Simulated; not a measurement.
System: ZnCdTe2, space group R3m (No. 160), 4 atoms in the primitive cell, relaxed with r2SCAN; a = 4.471 Å, c = 22.070 Å (hexagonal axes). Run without spin-orbit coupling: PBE, built-in PAW set, 6×6×6 k mesh, 420 eV cutoff, Fermi-Dirac smearing of 0.02 eV. Run with it: PBE, built-in PAW set, 6×6×6 k mesh, 420 eV cutoff, Fermi-Dirac smearing of 0.02 eV. Neither carries moments.

Without spin-orbit coupling the direct gap is 0.71 eV at Γ.

**What does spin-orbit coupling change near the gap?**

Without it a twofold level lies 0.156 eV above a single one. The coupling mixes them into three pairs, the lower two 0.118 and 0.908 eV under the top one. The vertical gap goes from 0.71 to 0.44 eV at Γ. The smallest gap over all k points computed narrows from 0.71 eV (valence top at Γ, conduction bottom at Γ) to 0.44 eV.

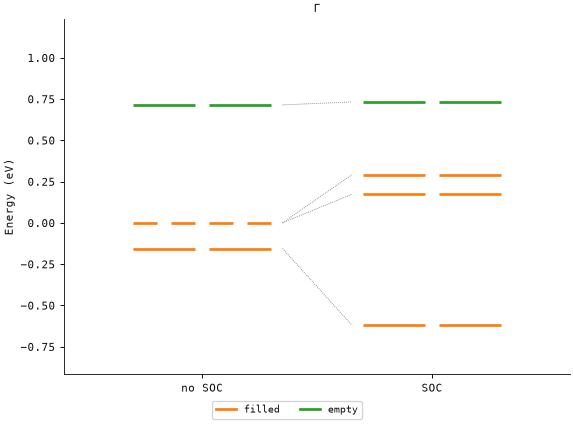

Levels at Γ, each bar one state with spin counted. Zero is the valence top without spin-orbit coupling, and the two sets are aligned on the mean of the six top valence states at Γ.

LDA, GGA and most meta-GGA functionals understate gaps. The cell comes from a database of computed structures, and whether it is the stable form of this composition wasn't checked.

Time and hardware: of two timed runs behind this (inputs of 4 atoms), the shorter took 19 s of wall time and the longer 71 s, on 2 threads of Arm Neoverse V1. For example: PBE band structure, 19 s. Launch command: `dft run input.yaml --threads 2 --pin off --max-ram 2211MiB --backend cpu --events-out ev --progress --plain --runs-dir out`. The hosts were shared, and the program was a development build.
